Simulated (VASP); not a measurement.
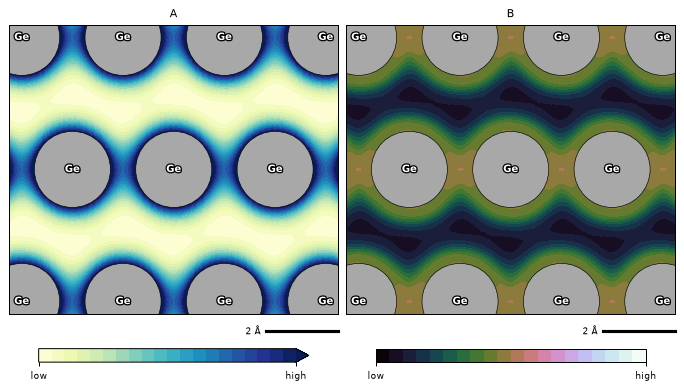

Ge: 2 fields on the (001) plane of the conventional cell, with unlabelled colour scales. Grey discs cover the atomic cores.

Space group P-1; a structure from a database of computed crystals, not necessarily the ambient phase; changed on purpose from its base cell (atoms moved at random by about 0.05 A); computed pressure about 3 GPa in this cell.

All numbers below come from VASP 6.6.1, Kohn-Sham DFT of a periodic cell, PBE, VASP PAW PBE potentials, recommended.

Match the panels to the quantities (electron localisation function and valence pseudo-density).

Panel A: valence pseudo-density. Panel B: electron localisation function. From the grid: Ge–Ge (2.79 Å): ρ at the midpoint is about 0.26 e/Å³; the ELF reaches about 0.50 near the midpoint.

Time and hardware: the PBE single point behind this (2 atoms in its input) needed 3.6 min on one MPI rank of Intel Xeon 6975P-C (Granite Rapids). Command: `mpirun -np 1 vasp_std > vasp.out`. The host was shared with other jobs, which can slow a run.
